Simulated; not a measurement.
# Ge: geometry relaxation (part 2 of 2)

The same run, continued: Ge (slab, 16 atoms in the cell); DFT PBE+D3(BJ), scalar-relativistic, plane waves, PAW, no spin polarisation; cutoff 420 eV, 3×4×1 k-mesh, Gaussian smearing of 0.1 eV. The structure derives from an entry of the Crystallography Open Database. The input holds or restrains some coordinates. It belongs to a series of runs on one base structure; here: clean slab, lower planes held.

Geometry of the input (Å; fractional positions):
```
8.0601  0.0000  0.0000
0.0000  5.6994  0.0000
0.0000  0.0000  22.0451
Ge 0.2500  0.0000  0.3629
Ge 0.7500  0.0000  0.3629
Ge 0.5000  0.2500  0.3629
Ge 0.0000  0.2500  0.3629
Ge 0.5000  0.5000  0.4543
Ge 0.0000  0.5000  0.4543
Ge 0.7500  0.7500  0.4543
Ge 0.2500  0.7500  0.4543
Ge 0.7500  0.0000  0.5457
Ge 0.2500  0.0000  0.5457
Ge 0.0000  0.2500  0.5457
Ge 0.5000  0.2500  0.5457
Ge 0.0000  0.5000  0.6371
Ge 0.5000  0.5000  0.6371
Ge 0.2500  0.7500  0.6371
Ge 0.7500  0.7500  0.6371
```

## Output, continued
```
  k-point 0: bands = ["-24.6179", "-24.6178", "-24.6178", "-24.6119", "-24.5856", "-24.5855", "-24.5855", "-24.5832", "-24.5668", "-24.5668", "-24.5578", "-24.5434", "-24.5315", "-24.5295", "-24.5077", "-24.5077", "-24.5055", "-24.4848", "-24.4838", "-24.4704", "-24.4704", "-24.4671", "-24.4671", "-24.4531", "-24.4370", "-24.4342", "-24.4324", "-24.4324", "-24.4085", "-24.4085", "-24.3960", "-24.3889", "-24.3814", "-24.3814", "-24.3727", "-24.3558", "-24.3431", "-24.3308", "-24.3269", "-24.3265", "-24.3265", "-24.3177", "-24.3177", "-24.3048", "-24.3001", "-24.2998", "-24.2998", "-24.2829", "-24.2615", "-24.2602", "-24.2529", "-24.2529", "-24.2466", "-24.2437", "-24.2405", "-24.2374", "-24.2374", "-24.2253", "-24.2179", "-24.2179", "-24.2032", "-24.2032", "-24.2032", "-24.1897", "-24.1704", "-24.1704", "-24.1574", "-24.1573", "-24.1573", "-24.1506", "-24.1456", "-24.1371", "-24.1286", "-24.1156", "-24.0836", "-24.0836", "-24.0742", "-24.0742", "-24.0613", "-24.0498", "-11.8658", "-10.8559", "-9.9951", "-9.9951", "-9.5146", "-8.9090", "-8.9090", "-8.7293", "-7.9442", "-7.3976", "-7.3976", "-6.6104", "-6.4562", "-6.4562", "-4.3508", "-3.3804", "-3.1772", "-3.1108", "-3.1108", "-2.6070", "-2.6070", "-2.3166", "-2.1501", "-2.1501", "-1.9095", "-1.6737", "-1.4883", "-0.6835", "-0.5419", "-0.5419", "-0.4764", "0.0981", "0.1914", "0.1914", "0.6628", "1.3516", "1.4202", "1.9059", "1.9059", "2.0132", "2.0653", "2.0653", "2.2785", "2.5642", "2.5694", "3.3439", "3.3992", "3.3992", "3.9834", "4.0850", "4.5499", "4.5815", "4.6591", "4.6591", "4.6927"]
  k-point 1: bands = ["-24.6183", "-24.6183", "-24.6129", "-24.6098", "-24.5907", "-24.5907", "-24.5866", "-24.5825", "-24.5645", "-24.5597", "-24.5597", "-24.5497", "-24.5300", "-24.5204", "-24.5056", "-24.5056", "-24.5040", "-24.4960", "-24.4878", "-24.4837", "-24.4837", "-24.4555", "-24.4533", "-24.4533", "-24.4319", "-24.4319", "-24.4313", "-24.4260", "-24.4163", "-24.4163", "-24.3938", "-24.3898", "-24.3765", "-24.3765", "-24.3736", "-24.3583", "-24.3434", "-24.3324", "-24.3269", "-24.3269", "-24.3258", "-24.3169", "-24.3169", "-24.3095", "-24.3016", "-24.2999", "-24.2999", "-24.2846", "-24.2617", "-24.2554", "-24.2552", "-24.2552", "-24.2471", "-24.2396", "-24.2396", "-24.2388", "-24.2355", "-24.2204", "-24.2176", "-24.2176", "-24.2055", "-24.2029", "-24.2029", "-24.1918", "-24.1692", "-24.1692", "-24.1586", "-24.1560", "-24.1560", "-24.1529", "-24.1467", "-24.1397", "-24.1273", "-24.1144", "-24.0839", "-24.0839", "-24.0744", "-24.0744", "-24.0619", "-24.0504", "-11.6302", "-10.6862", "-9.9086", "-9.9086", "-9.8238", "-9.7068", "-8.8407", "-8.8407", "-7.4408", "-7.4408", "-6.8111", "-6.8111", "-6.7217", "-6.6377", "-5.1252", "-3.2287", "-2.9479", "-2.9479", "-2.8063", "-2.8063", "-2.6962", "-2.3729", "-2.0889", "-2.0889", "-2.0847", "-1.3482", "-0.8979", "-0.6191", "-0.5017", "-0.5017", "-0.4634", "-0.0977", "0.1715", "0.1715", "0.3993", "0.5473", "1.6996", "1.8656", "2.0884", "2.1721", "2.2418", "2.2418", "2.5379", "2.5379", "3.1130", "3.7495", "3.7495", "3.7719", "4.0343", "4.4039", "4.4154", "4.4435", "4.7181", "4.7181", "4.8425"]
  k-point 2: bands = ["-24.6188", "-24.6188", "-24.6075", "-24.6038", "-24.5943", "-24.5943", "-24.5931", "-24.5817", "-24.5688", "-24.5538", "-24.5538", "-24.5532", "-24.5280", "-24.5180", "-24.5055", "-24.5041", "-24.5041", "-24.4985", "-24.4900", "-24.4900", "-24.4854", "-24.4715", "-24.4438", "-24.4438", "-24.4318", "-24.4318", "-24.4248", "-24.4248", "-24.4160", "-24.4089", "-24.4030", "-24.3999", "-24.3728", "-24.3728", "-24.3679", "-24.3608", "-24.3436", "-24.3317", "-24.3270", "-24.3259", "-24.3259", "-24.3176", "-24.3176", "-24.3139", "-24.3034", "-24.2999", "-24.2999", "-24.2864", "-24.2618", "-24.2573", "-24.2573", "-24.2509", "-24.2474", "-24.2418", "-24.2418", "-24.2341", "-24.2292", "-24.2174", "-24.2174", "-24.2142", "-24.2090", "-24.2026", "-24.2026", "-24.1956", "-24.1680", "-24.1680", "-24.1598", "-24.1549", "-24.1548", "-24.1548", "-24.1480", "-24.1420", "-24.1263", "-24.1134", "-24.0841", "-24.0841", "-24.0747", "-24.0747", "-24.0625", "-24.0510", "-10.9660", "-10.9218", "-10.2088", "-10.1866", "-9.8102", "-9.8102", "-8.7641", "-8.7641", "-7.4962", "-7.4962", "-7.1283", "-7.1283", "-6.3165", "-6.3077", "-4.8045", "-4.7978", "-3.1022", "-3.1022", "-2.8622", "-2.8622", "-1.6517", "-1.6382", "-1.5867", "-1.5867", "-1.4735", "-1.4019", "-1.0382", "-1.0382", "-0.9706", "-0.9275", "-0.5779", "-0.5597", "0.1766", "0.2001", "0.4125", "0.4125", "1.5925", "1.6255", "2.3063", "2.3519", "2.5651", "2.5651", "3.4234", "3.4536", "3.8243", "3.8243", "4.0622", "4.0622", "4.6066", "4.6286", "4.7493", "4.7534", "4.8471", "4.8471", "5.1277"]
  k-point 5: bands = ["-24.6217", "-24.6166", "-24.6143", "-24.6082", "-24.5940", "-24.5916", "-24.5909", "-24.5860", "-24.5658", "-24.5604", "-24.5529", "-24.5521", "-24.5229", "-24.5112", "-24.5039", "-24.5013", "-24.5003", "-24.4928", "-24.4840", "-24.4831", "-24.4830", "-24.4709", "-24.4613", "-24.4482", "-24.4336", "-24.4250", "-24.4225", "-24.4224", "-24.4128", "-24.4123", "-24.4122", "-24.3954", "-24.3768", "-24.3767", "-24.3762", "-24.3742", "-24.3453", "-24.3402", "-24.3289", "-24.3267", "-24.3235", "-24.3181", "-24.3094", "-24.3091", "-24.3034", "-24.3026", "-24.2905", "-24.2869", "-24.2629", "-24.2592", "-24.2484", "-24.2473", "-24.2443", "-24.2436", "-24.2350", "-24.2340", "-24.2320", "-24.2284", "-24.2192", "-24.2180", "-24.1994", "-24.1910", "-24.1858", "-24.1819", "-24.1766", "-24.1683", "-24.1640", "-24.1589", "-24.1517", "-24.1460", "-24.1458", "-24.1448", "-24.1334", "-24.1310", "-24.1185", "-24.1079", "-24.0607", "-24.0569", "-24.0513", "-24.0465", "-10.7640", "-10.7218", "-10.2301", "-10.1973", "-9.9861", "-9.9649", "-9.3604", "-9.3443", "-6.8803", "-6.8592", "-6.3659", "-6.3631", "-6.3539", "-6.3373", "-5.1893", "-5.1825", "-3.4326", "-3.4321", "-2.6614", "-2.6125", "-2.4649", "-2.4524", "-2.3433", "-2.3168", "-1.7299", "-1.7107", "-1.2402", "-1.2167", "-0.3319", "-0.3134", "-0.0512", "-0.0297", "0.2082", "0.2357", "0.2390", "0.2441", "2.3559", "2.3912", "2.3970", "2.4041", "3.3230", "3.3290", "3.6450", "3.6563", "3.7681", "3.7991", "4.3366", "4.3387", "4.4211", "4.4236", "4.9118", "4.9430", "5.0611", "5.0829", "5.2840"]
--- Relaxed structure (3 steps of the walk, 3 accepted, 0 SCFs on fresh bases) ---
  F+E_penalty+E_count = -68716.67358722 eV   max|allowed force component| = 2.565e-3 eV/Å
  atoms:
    - { symbol: Ge, position: [0.25, 0.0, 0.3628922678] }
    - { symbol: Ge, position: [0.75, 0.0, 0.3628922678] }
    - { symbol: Ge, position: [0.5, 0.25, 0.3628922678] }
    - { symbol: Ge, position: [0.0, 0.25, 0.3628922678] }
    - { symbol: Ge, position: [0.5, 0.5, 0.4542974226] }
    - { symbol: Ge, position: [0.0, 0.5, 0.4542974226] }
    - { symbol: Ge, position: [0.75, 0.7499999999999999, 0.4542974226] }
    - { symbol: Ge, position: [0.25, 0.7499999999999999, 0.4542974226] }
    - { symbol: Ge, position: [0.75, -0.002124494443957526, 0.5489021221281544] }
    - { symbol: Ge, position: [0.25, -0.002124494443957525, 0.5489021221281544] }
    - { symbol: Ge, position: [-5.9736193116501846e-36, 0.2521244944439575, 0.5489021221281544] }
    - { symbol: Ge, position: [0.5, 0.2521244944439575, 0.5489021221281544] }
    - { symbol: Ge, position: [-5.9736193116501846e-36, 0.4985261283639438, 0.6409445233489841] }
    - { symbol: Ge, position: [0.5, 0.4985261283639438, 0.6409445233489841] }
    - { symbol: Ge, position: [0.25, 0.7514738716360562, 0.6409445233489841] }
    - { symbol: Ge, position: [0.75, 0.7514738716360562, 0.6409445233489841] }
```

## Trajectory as extended XYZ (Å, eV, eV/Å), 3 frames, from step=1 to step=3
```
16
Lattice="8.0601 0.0000 0.0000 0.0000 5.6994 0.0000 0.0000 0.0000 22.0451" Properties=species:S:1:pos:R:3:forces:R:3 step=1 energy=-68716.63880
Ge    2.0150    0.0000    8.0000    0.0000  -0.0702  -0.0263
Ge    6.0451    0.0000    8.0000    0.0000  -0.0702  -0.0263
Ge    4.0301    1.4248    8.0000    0.0000   0.0702  -0.0263
Ge    0.0000    1.4248    8.0000    0.0000   0.0702  -0.0263
Ge    4.0301    2.8497   10.0150    0.0000   0.0450  -0.2198
Ge    0.0000    2.8497   10.0150    0.0000   0.0450  -0.2198
Ge    6.0451    4.2745   10.0150    0.0000  -0.0450  -0.2198
Ge    2.0150    4.2745   10.0150    0.0000  -0.0450  -0.2198
Ge    6.0451    0.0000   12.0301    0.0000   0.0450   0.2198
Ge    2.0150    0.0000   12.0301    0.0000   0.0450   0.2198
Ge    0.0000    1.4248   12.0301    0.0000  -0.0450   0.2198
Ge    4.0301    1.4248   12.0301    0.0000  -0.0450   0.2198
Ge    0.0000    2.8497   14.0451    0.0000  -0.0702   0.0263
Ge    4.0301    2.8497   14.0451    0.0000  -0.0702   0.0263
Ge    2.0150    4.2745   14.0451    0.0000   0.0702   0.0263
Ge    6.0451    4.2745   14.0451    0.0000   0.0702   0.0263
16
Lattice="8.0601 0.0000 0.0000 0.0000 5.6994 0.0000 0.0000 0.0000 22.0451" Properties=species:S:1:pos:R:3:forces:R:3 step=2 energy=-68716.67176
Ge    2.0150    0.0000    8.0000    0.0000  -0.0566  -0.0077
Ge    6.0451    0.0000    8.0000    0.0000  -0.0566  -0.0077
Ge    4.0301    1.4248    8.0000    0.0000   0.0566  -0.0077
Ge    0.0000    1.4248    8.0000    0.0000   0.0566  -0.0077
Ge    4.0301    2.8497   10.0150    0.0000  -0.0848  -0.0427
Ge    0.0000    2.8497   10.0150    0.0000  -0.0848  -0.0427
Ge    6.0451    4.2745   10.0150    0.0000   0.0848  -0.0427
Ge    2.0150    4.2745   10.0150    0.0000   0.0848  -0.0427
Ge    6.0451   -0.0081   12.0842    0.0000  -0.0123   0.0563
Ge    2.0150   -0.0081   12.0842    0.0000  -0.0123   0.0563
Ge    0.0000    1.4330   12.0842    0.0000   0.0123   0.0563
Ge    4.0301    1.4330   12.0842    0.0000   0.0123   0.0563
Ge    0.0000    2.8434   14.1122    0.0000  -0.0253  -0.0059
Ge    4.0301    2.8434   14.1122    0.0000  -0.0253  -0.0059
Ge    2.0150    4.2808   14.1122    0.0000   0.0253  -0.0059
Ge    6.0451    4.2808   14.1122    0.0000   0.0253  -0.0059
16
Lattice="8.0601 0.0000 0.0000 0.0000 5.6994 0.0000 0.0000 0.0000 22.0451" Properties=species:S:1:pos:R:3:forces:R:3 step=3 energy=-68716.67359
Ge    2.0150    0.0000    8.0000    0.0000  -0.0523  -0.0016
Ge    6.0451    0.0000    8.0000    0.0000  -0.0523  -0.0016
Ge    4.0301    1.4248    8.0000    0.0000   0.0523  -0.0016
Ge    0.0000    1.4248    8.0000    0.0000   0.0523  -0.0016
Ge    4.0301    2.8497   10.0150    0.0000  -0.1177   0.0021
Ge    0.0000    2.8497   10.0150    0.0000  -0.1177   0.0021
Ge    6.0451    4.2745   10.0150    0.0000   0.1177   0.0021
Ge    2.0150    4.2745   10.0150    0.0000   0.1177   0.0021
Ge    6.0451   -0.0121   12.1006    0.0000   0.0006   0.0015
Ge    2.0150   -0.0121   12.1006    0.0000   0.0006   0.0015
Ge    0.0000    1.4370   12.1006    0.0000  -0.0006   0.0015
Ge    4.0301    1.4370   12.1006    0.0000  -0.0006   0.0015
Ge    0.0000    2.8413   14.1297    0.0000  -0.0026  -0.0020
Ge    4.0301    2.8413   14.1297    0.0000  -0.0026  -0.0020
Ge    2.0150    4.2829   14.1297    0.0000   0.0026  -0.0020
Ge    6.0451    4.2829   14.1297    0.0000   0.0026  -0.0020
```

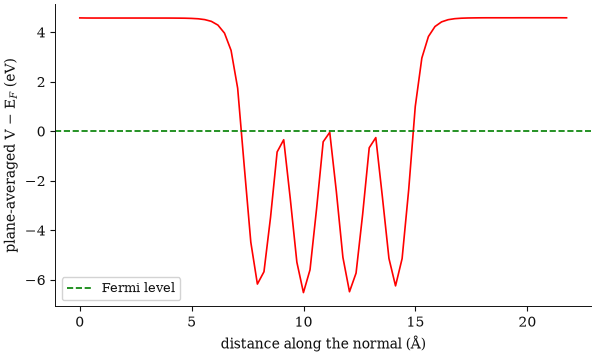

Plane average of the electrostatic potential energy of an electron across the cell, from the Fermi level. The vacuum level lies 4.58 eV above the Fermi level.

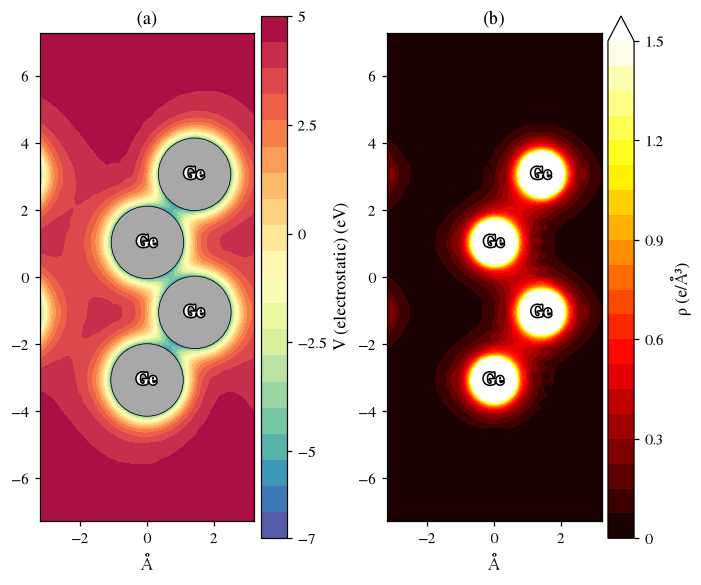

(a) electrostatic potential energy of an electron; (b) valence electron density on the (100) plane of the calculation cell, a cut from vacuum to vacuum. Grey discs, where drawn, cover atomic cores. The section cuts through Ge sites. Ge–Ge (2.47 Å): ρ is about 0.46 e/Å³ halfway. Ge–Ge (2.52 Å): ρ is about 0.43 e/Å³ halfway. The density dies away to nearly zero in the vacuum. The fields are those of the smooth PAW valence density.

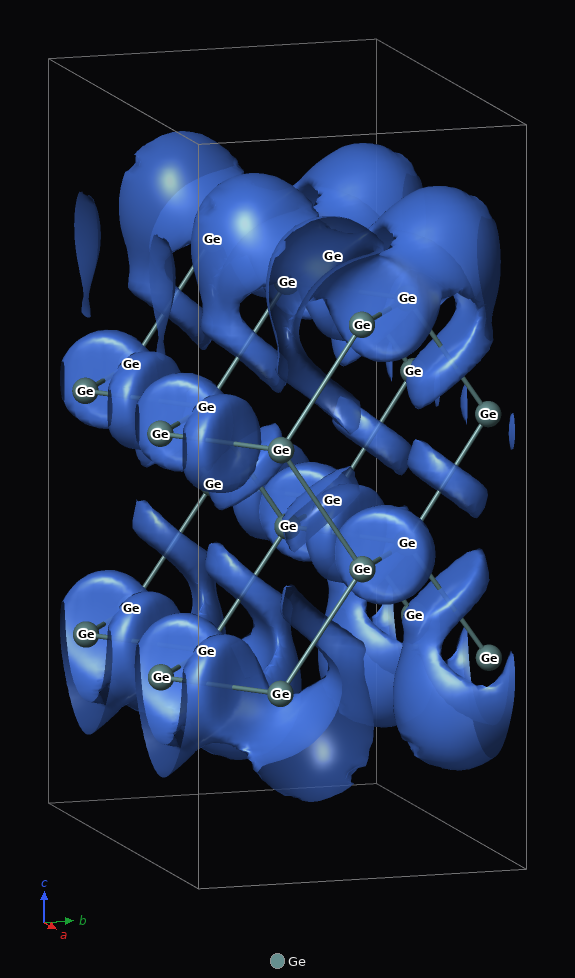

Isosurface of the electron localisation function at 0.55 (blue), seen slightly off an axis. Core shells and regions of very low density are left out. Sticks mark near contacts. Values along some short contacts: Ge–Ge (2.47 Å): the ELF peaks at about 0.70 between the atoms. Ge–Ge (2.52 Å): the ELF peaks at about 0.70 between the atoms.

Timing: a run of the PBE+D3(BJ) relaxation behind this (16 atoms in its input) needed 69 s on 4 threads of Arm Neoverse V1, with a peak memory of 2.7 GiB. Launch command: `dft run input.yaml --threads 4 --pin off --max-ram 12288MiB --backend cpu --events-out ev --progress --plain --runs-dir out`. The host was shared with other jobs. The program was a development build.
